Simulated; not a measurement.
# YbSi7O16 (charge −2): geometry relaxation (part 3 of 3)

Continued. System: YbSi7O16 (defect cell, 24 atoms in the cell, total charge −2). Method: DFT PBE+U, scalar-relativistic, plane waves, PAW, Ueff = 6 eV on Yb f, no spin polarisation; cutoff 420 eV, 2×2×2 k-mesh, Gaussian smearing of 0.02 eV. The structure derives from a Materials Project entry. It belongs to a series of runs on one base structure; here: Yb_Si, charge -2, atoms relaxed at the host's cell.

Geometry of the input (Å; fractional positions):
```
-5.0263  5.0263  0.0000
5.0263  5.0263  0.0000
0.0000  0.0000  -7.3717
Yb 0.5000  0.0000  0.5008
Si 1.0000  0.0000  0.0761
Si 1.0000  0.5000  0.4993
Si 0.5000  0.5000  -0.0762
Si 0.7148  0.2961  0.2344
Si 0.2026  0.2154  0.7657
Si 0.2852  0.7039  0.2344
Si 0.7974  0.7846  0.7657
O  0.5235  0.2349  0.3345
O  0.1007  0.1661  0.9579
O  0.1723  0.5581  0.3666
O  0.6087  0.6542  0.7976
O  0.6649  0.3978  0.0423
O  0.0576  0.3280  0.6325
O  0.1547  0.8924  0.2023
O  0.7369  0.9763  0.6661
O  0.8453  0.1076  0.2023
O  0.2631  0.0237  0.6661
O  0.3351  0.6022  0.0423
O  0.9424  0.6720  0.6325
O  0.8277  0.4419  0.3666
O  0.3913  0.3458  0.7976
O  0.4765  0.7651  0.3345
O  0.8993  0.8339  0.9579
```

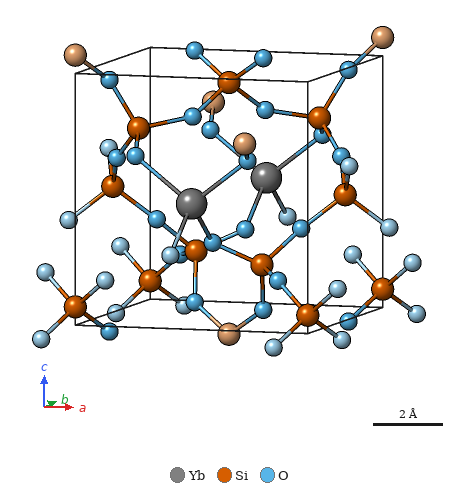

Figure 1. The geometry at step 4 of the log (ball-and-stick view of the cell of the calculation, seen slightly off an axis; neighbours outside the cell are drawn fainter).

### Trajectory as extended XYZ (Å, eV, eV/Å), 6 frames, from step=1 to step=6
```
24
Lattice="-5.0263 5.0263 0.0000 5.0263 5.0263 0.0000 0.0000 0.0000 -7.3717" Properties=species:S:1:pos:R:3:forces:R:3 step=1 energy=-27340.27189
Yb   -2.5131    2.5131   -3.6920    0.0000   0.0000  -0.1236
Si   -5.0263    5.0263   -0.5611    0.0000   0.0000  -0.0099
Si   -2.5131    7.5394   -3.6811    0.0000   0.0000  -0.0267
Si    0.0000    5.0263    0.5619    0.0000   0.0000   0.0196
Si   -2.1047    5.0812   -1.7283    1.0268  -1.9821  -1.6880
Si    0.0646    2.1009   -5.6445   -1.9973  -1.0158   1.7070
Si    2.1047    4.9714   -1.7283   -1.0268   1.9821  -1.6880
Si   -0.0646    7.9517   -5.6445    1.9973   1.0158   1.7070
O    -1.4506    3.8119   -2.4658    0.4617   1.8453   1.6567
O     0.3287    1.3407   -7.0615    0.3892  -0.0773  -0.5878
O     1.9393    3.6709   -2.7028    0.1972  -0.4890   0.0193
O     0.2283    6.3476   -5.8799   -0.3130  -0.5561  -0.4407
O    -1.3422    5.3416   -0.3116    0.0795   0.3881   0.5862
O     1.3590    1.9378   -4.6625    0.4883   0.1970  -0.0111
O     3.7076    5.2632   -1.4912    0.5479  -0.3039   0.4301
O     1.2036    8.6110   -4.9105   -1.7511   0.4049  -1.6014
O    -3.7076    4.7894   -1.4912   -0.5479   0.3039   0.4301
O    -1.2036    1.4415   -4.9105    1.7511  -0.4049  -1.6014
O     1.3422    4.7110   -0.3116   -0.0795  -0.3881   0.5862
O    -1.3590    8.1148   -4.6625   -0.4883  -0.1970  -0.0111
O    -1.9393    6.3817   -2.7028   -0.1972   0.4890   0.0193
O    -0.2283    3.7050   -5.8799    0.3130   0.5561  -0.4407
O     1.4506    6.2407   -2.4658   -0.4617  -1.8453   1.6567
O    -0.3287    8.7119   -7.0615   -0.3892   0.0773  -0.5878
24
Lattice="-5.0263 5.0263 0.0000 5.0263 5.0263 0.0000 0.0000 0.0000 -7.3717" Properties=species:S:1:pos:R:3:forces:R:3 step=2 energy=-27340.74248
Yb   -2.5131    2.5131   -3.6931    0.0000   0.0000  -0.0186
Si   -5.0263    5.0263   -0.5761    0.0000   0.0000   0.1478
Si   -2.5131    7.5394   -3.6822    0.0000   0.0000  -0.0149
Si    0.0000    5.0263    0.5775    0.0000   0.0000  -0.1468
Si   -2.0818    5.0791   -1.7272    0.7604  -1.2750  -1.0674
Si    0.0594    2.0785   -5.6448   -1.2718  -0.7471   1.0690
Si    2.0818    4.9735   -1.7272   -0.7604   1.2750  -1.0674
Si   -0.0594    7.9741   -5.6448    1.2718   0.7471   1.0690
O    -1.3834    3.8285   -2.4185   -0.0049   0.7108   0.6559
O     0.3417    1.3385   -7.0766    0.3579   0.0240  -0.4844
O     1.9307    3.6636   -2.6999    0.2117  -0.2944   0.0272
O     0.2304    6.3580   -5.8770   -0.2122  -0.3421  -0.2295
O    -1.3396    5.3567   -0.2957   -0.0252   0.3623   0.4877
O     1.3645    1.9293   -4.6658    0.2930   0.2125  -0.0221
O     3.6968    5.2638   -1.4936    0.3426  -0.2091   0.2260
O     1.1916    8.6764   -4.9586   -0.6796  -0.0258  -0.6461
O    -3.6968    4.7888   -1.4936   -0.3426   0.2091   0.2260
O    -1.1916    1.3762   -4.9586    0.6796   0.0258  -0.6461
O     1.3396    4.6959   -0.2957    0.0252  -0.3623   0.4877
O    -1.3645    8.1233   -4.6658   -0.2930  -0.2125  -0.0221
O    -1.9307    6.3890   -2.6999   -0.2117   0.2944   0.0272
O    -0.2304    3.6946   -5.8770    0.2122   0.3421  -0.2295
O     1.3834    6.2241   -2.4185    0.0049  -0.7108   0.6559
O    -0.3417    8.7141   -7.0766   -0.3579  -0.0240  -0.4844
24
Lattice="-5.0263 5.0263 0.0000 5.0263 5.0263 0.0000 0.0000 0.0000 -7.3717" Properties=species:S:1:pos:R:3:forces:R:3 step=3 energy=-27340.92628
Yb   -2.5131    2.5131   -3.6903    0.0000   0.0000  -0.0011
Si   -5.0263    5.0263   -0.5798    0.0000   0.0000   0.2060
Si   -2.5131    7.5394   -3.6835    0.0000   0.0000  -0.0031
Si    0.0000    5.0263    0.5813    0.0000   0.0000  -0.2085
Si   -2.0593    5.0553   -1.7388    0.2381  -0.1924  -0.1510
Si    0.0328    2.0572   -5.6330   -0.1908  -0.2285   0.1484
Si    2.0593    4.9973   -1.7388   -0.2381   0.1924  -0.1510
Si   -0.0328    7.9954   -5.6330    0.1908   0.2285   0.1484
O    -1.3340    3.8160   -2.3788   -0.0731  -0.0443  -0.0249
O     0.3549    1.3397   -7.0853    0.2138   0.1277  -0.1299
O     1.9323    3.6685   -2.7043    0.1956  -0.0068   0.0623
O     0.2375    6.3627   -5.8793   -0.0979   0.0053   0.0047
O    -1.3403    5.3724   -0.2864   -0.1374   0.2238   0.1332
O     1.3579    1.9312   -4.6624    0.0098   0.1946  -0.0601
O     3.6911    5.2695   -1.4914   -0.0007  -0.0988  -0.0037
O     1.2090    8.7219   -4.9987    0.0436  -0.0811   0.0245
O    -3.6911    4.7831   -1.4914    0.0007   0.0988  -0.0037
O    -1.2090    1.3307   -4.9987   -0.0436   0.0811   0.0245
O     1.3403    4.6802   -0.2864    0.1374  -0.2238   0.1332
O    -1.3579    8.1214   -4.6624   -0.0098  -0.1946  -0.0601
O    -1.9323    6.3841   -2.7043   -0.1956   0.0068   0.0623
O    -0.2375    3.6899   -5.8793    0.0979  -0.0053   0.0047
O     1.3340    6.2366   -2.3788    0.0731   0.0443  -0.0249
O    -0.3549    8.7129   -7.0853   -0.2138  -0.1277  -0.1299
24
Lattice="-5.0263 5.0263 0.0000 5.0263 5.0263 0.0000 0.0000 0.0000 -7.3717" Properties=species:S:1:pos:R:3:forces:R:3 step=4 energy=-27340.95821
Yb   -2.5131    2.5131   -3.6756    0.0000   0.0000   0.0201
Si   -5.0263    5.0263   -0.5373    0.0000   0.0000  -0.2088
Si   -2.5131    7.5394   -3.6858    0.0000   0.0000   0.0097
Si    0.0000    5.0263    0.5239    0.0000   0.0000   0.3603
Si   -2.0645    5.0454   -1.7116   -0.1130  -0.1280  -0.4737
Si    0.0175    2.0741   -5.6595   -0.1112   0.0638   0.3697
Si    2.0645    5.0072   -1.7116    0.1130   0.1280  -0.4737
Si   -0.0175    7.9784   -5.6595    0.1112  -0.0638   0.3697
O    -1.3261    3.8130   -2.3533   -0.0439  -0.0484   0.0939
O     0.4232    1.3339   -7.0727    0.0096   0.1311  -0.0028
O     2.0290    3.7056   -2.7088    0.0602  -0.0394  -0.0150
O     0.2850    6.3595   -5.9476    0.0785   0.0141   0.0621
O    -1.3344    5.4625   -0.3014   -0.1221  -0.0003   0.0284
O     1.3220    2.0325   -4.6649   -0.0083   0.0359  -0.0287
O     3.6841    5.3147   -1.4290    0.1193   0.0374  -0.0288
O     1.2148    8.7069   -5.0084    0.0566   0.0098  -0.0957
O    -3.6841    4.7379   -1.4290   -0.1193  -0.0374  -0.0288
O    -1.2148    1.3457   -5.0084   -0.0566  -0.0098  -0.0957
O     1.3344    4.5901   -0.3014    0.1221   0.0003   0.0284
O    -1.3220    8.0201   -4.6649    0.0083  -0.0359  -0.0287
O    -2.0290    6.3470   -2.7088   -0.0602   0.0394  -0.0150
O    -0.2850    3.6931   -5.9476   -0.0785  -0.0141   0.0621
O     1.3261    6.2396   -2.3533    0.0439   0.0484   0.0939
O    -0.4232    8.7187   -7.0727   -0.0096  -0.1311  -0.0028
24
Lattice="-5.0263 5.0263 0.0000 5.0263 5.0263 0.0000 0.0000 0.0000 -7.3717" Properties=species:S:1:pos:R:3:forces:R:3 step=5 energy=-27340.98727
Yb   -2.5131    2.5131   -3.6786    0.0000   0.0000  -0.0741
Si   -5.0263    5.0263   -0.5355    0.0000   0.0000   0.0003
Si   -2.5131    7.5394   -3.6861    0.0000   0.0000  -0.0082
Si    0.0000    5.0263    0.5332    0.0000   0.0000   0.0084
Si   -2.0779    5.0285   -1.7249   -0.0165   0.0134  -0.0091
Si    0.0028    2.0778   -5.6474   -0.0264   0.0189   0.0298
Si    2.0779    5.0241   -1.7249    0.0165  -0.0134  -0.0091
Si   -0.0028    7.9748   -5.6474    0.0264  -0.0189   0.0298
O    -1.3383    3.7839   -2.3367    0.0347   0.0390   0.0003
O     0.4200    1.3394   -7.0659   -0.0066   0.0228  -0.0066
O     2.0494    3.7200   -2.7187   -0.0123   0.0035   0.0161
O     0.2909    6.3522   -5.9290    0.0265   0.0410  -0.0015
O    -1.3408    5.4468   -0.3061   -0.0277  -0.0091  -0.0036
O     1.3071    2.0484   -4.6540    0.0022  -0.0046  -0.0128
O     3.7012    5.3180   -1.4465   -0.0455   0.0281   0.0109
O     1.2423    8.7110   -5.0318   -0.0264   0.0164   0.0131
O    -3.7012    4.7346   -1.4465    0.0455  -0.0281   0.0109
O    -1.2423    1.3416   -5.0318    0.0264  -0.0164   0.0131
O     1.3408    4.6058   -0.3061    0.0277   0.0091  -0.0036
O    -1.3071    8.0042   -4.6540   -0.0022   0.0046  -0.0128
O    -2.0494    6.3326   -2.7187    0.0123  -0.0035   0.0161
O    -0.2909    3.7004   -5.9290   -0.0265  -0.0410  -0.0015
O     1.3383    6.2687   -2.3367   -0.0347  -0.0390   0.0003
O    -0.4200    8.7132   -7.0659    0.0066  -0.0228  -0.0066
24
Lattice="-5.0263 5.0263 0.0000 5.0263 5.0263 0.0000 0.0000 0.0000 -7.3717" Properties=species:S:1:pos:R:3:forces:R:3 step=6 energy=-27340.98937
Yb   -2.5131    2.5131   -3.6852    0.0000   0.0000   0.0006
Si   -5.0263    5.0263   -0.5353    0.0000   0.0000   0.0110
Si   -2.5131    7.5394   -3.6863    0.0000   0.0000   0.0017
Si    0.0000    5.0263    0.5351    0.0000   0.0000  -0.0116
Si   -2.0769    5.0283   -1.7262    0.0071   0.0061  -0.0102
Si    0.0015    2.0770   -5.6455    0.0057  -0.0089   0.0095
Si    2.0769    5.0243   -1.7262   -0.0071  -0.0061  -0.0102
Si   -0.0015    7.9756   -5.6455   -0.0057   0.0089   0.0095
O    -1.3322    3.7914   -2.3484   -0.0095   0.0043   0.0100
O     0.4165    1.3428   -7.0677   -0.0072  -0.0098  -0.0041
O     2.0499    3.7179   -2.7161    0.0051  -0.0043   0.0076
O     0.2991    6.3547   -5.9306   -0.0014   0.0051  -0.0010
O    -1.3431    5.4436   -0.3039    0.0130  -0.0067   0.0041
O     1.3085    2.0499   -4.6565    0.0038   0.0061  -0.0065
O     3.6979    5.3245   -1.4417   -0.0080  -0.0005   0.0016
O     1.2350    8.7202   -5.0222   -0.0053  -0.0097  -0.0120
O    -3.6979    4.7281   -1.4417    0.0080   0.0005   0.0016
O    -1.2350    1.3324   -5.0222    0.0053   0.0097  -0.0120
O     1.3431    4.6090   -0.3039   -0.0130   0.0067   0.0041
O    -1.3085    8.0027   -4.6565   -0.0038  -0.0061  -0.0065
O    -2.0499    6.3347   -2.7161   -0.0051   0.0043   0.0076
O    -0.2991    3.6979   -5.9306    0.0014  -0.0051  -0.0010
O     1.3322    6.2612   -2.3484    0.0095  -0.0043   0.0100
O    -0.4165    8.7098   -7.0677    0.0072   0.0098  -0.0041
```

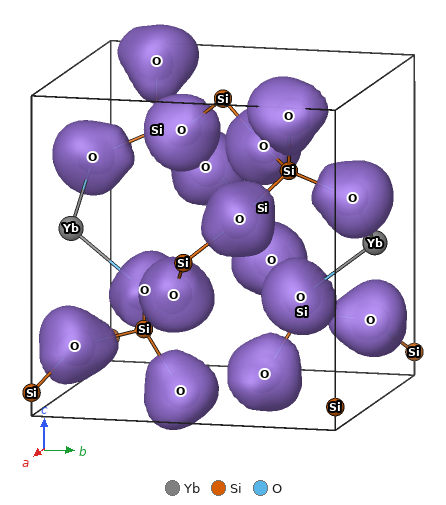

Figure 2. Isosurface of the electron localisation function at 0.75 (purple), seen slightly off an axis. Core shells and regions of very low density are left out. Sticks mark near contacts. The outline is the calculation cell. Profiles from the grid: Si–O (1.57 Å): the ELF peaks at about 0.85 between the atoms, which marks a shared but strongly polarised pair. Yb–O (2.19 Å): the ELF peaks at about 0.85 in the valence shell of O, 0.6 Å from its nucleus, and drops to about 0.15 between the two atoms. The plotted fields are those of the smooth pseudo-waves, so they aren't physical inside the PAW spheres.

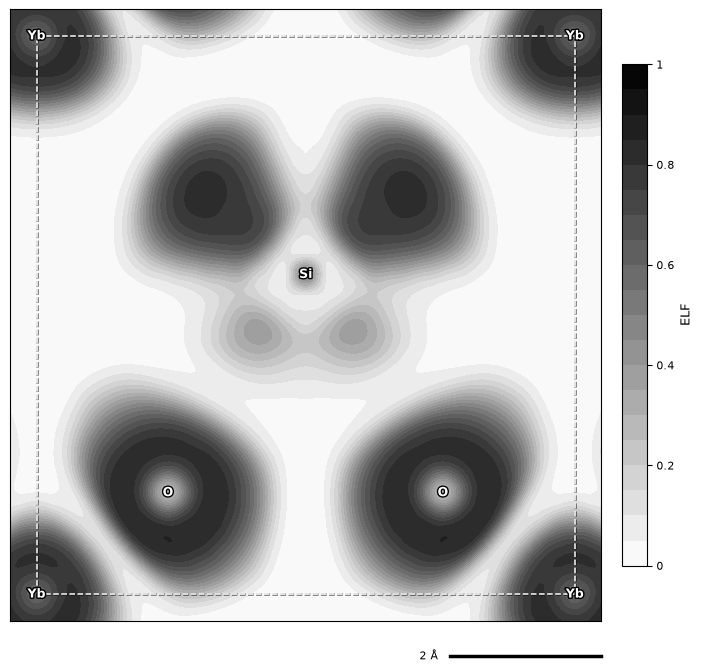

Figure 3. ELF on the (010) plane of the calculation cell. The section cuts through Yb, Si and O sites. Yb–O (2.19 Å): the ELF peaks at about 0.85 in the valence shell of O, 0.6 Å from its nucleus, and drops to about 0.15 between the two atoms. The strong features right at Yb lie inside the PAW spheres (semicore, d or f shells) and say nothing about bonding.

Timing: the PBE+U relaxation behind this (24 atoms in its input) took 11 s (wall time) on 8 threads of Arm Neoverse V2, with a peak memory of 0.64 GiB. Command: `dft run input.yaml --threads 8 --pin off --max-ram 16384MiB --backend cpu --events-out ev --progress --plain --runs-dir out`. The machine was shared, and the program was a development build.
